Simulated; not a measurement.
System: Rh, space group Fm-3m (No. 225).

Input file:
```
crystal:
  lattice:
    - [0.0, 1.8920886922, 1.8920886922]
    - [1.8920886922, 0.0, 1.8920886922]
    - [1.8920886922, 1.8920886922, 0.0]
  atoms:
    - { symbol: Rh, position: [0.0, 0.0, 0.0] }
basis:
  ecutwfc: 420
kpoints:
  mp_grid: { grid: [20, 20, 20] }
hamiltonian:
  xc: pbesol
scf:
  occupations: { method: fermi_dirac, width: 0.15 }
output:
  eigenvalues: true
phonons:
  method: dfpt
  eigenvectors: true
  qmesh: [2, 2, 2]
  temperatures: { t_max: 1000, t_step: 100 }
  qpath:
    path:
      - [[0.0, 0.0, 0.0], [0.5, 0.0, 0.5], [0.625, 0.25, 0.625]]
      - [[0.375, 0.375, 0.75], [0.0, 0.0, 0.0], [0.5, 0.5, 0.5], [0.5, 0.25, 0.75], [0.5, 0.0, 0.5]]
    npoints: 8
```

Command:
```bash
dft run input.yaml --threads 1 --pin off --max-ram 3072MiB --backend cpu --events-out ev --progress --plain --runs-dir out
```

How it was computed, with an electronic-structure code: harmonic phonon frequencies at the irreducible points of a q mesh with atoms at rest in the given cell, q in fractions of the reciprocal cell vectors, no long-range term at q = 0, imaginary frequencies are negative, the first points where there are many; plane waves with PAW datasets. Level: PBEsol, no spin polarisation.

```json
{"setting": "wave cutoff", "value": "420 eV"}
{"setting": "k mesh", "value": "20×20×20"}
{"setting": "occupations", "value": "Fermi–Dirac"}
{"setting": "smearing width", "value": "0.15 eV"}
{"setting": "pressure", "value": "0 GPa"}
{"setting": "phonon method", "value": "linear response"}
{"setting": "q mesh", "value": "2×2×2"}
```

What does the calculation give for the phonon frequencies at several wave vectors (in fractions of the reciprocal vectors of the given cell)?

No frequency is imaginary, so the structure is stable to these displacements at the wave vectors computed. The highest mode among the wave vectors computed lies at 245.6 cm⁻¹, at (0 0 −0.5).

| at | frequency (cm⁻¹) |
| --- | --- |
| (0 0 0) | 0.0 |
| (0 0 0) | 0.0 |
| (0 0 0) | 0.0 |
| (0 0 −0.5) | 138.8 |
| (0 0 −0.5) | 138.8 |
| (0 0 −0.5) | 245.6 |
| (0 −0.5 −0.5) | 185.8 |
| (0 −0.5 −0.5) | 185.8 |
| (0 −0.5 −0.5) | 232.0 |

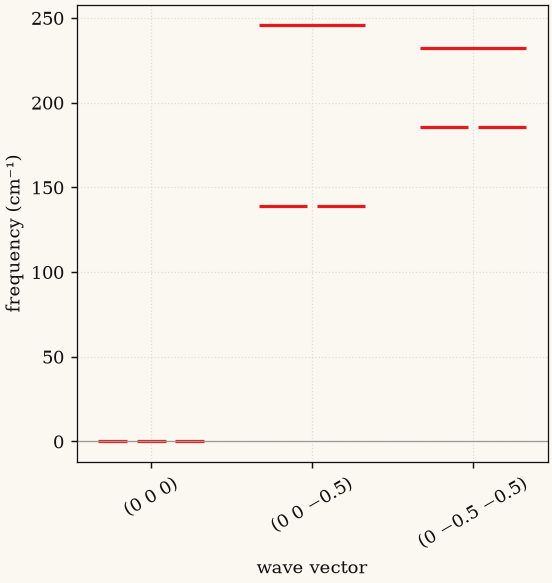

Imaginary frequencies are drawn as negative.

Note: metal sensitive to the k mesh.

The PBEsol phonon run behind this took 88 s of wall time on one thread of AMD EPYC 7R43 (Zen 3), with a peak memory of 1.2 GiB. The host was shared, so the time is rough. The program was a development build.
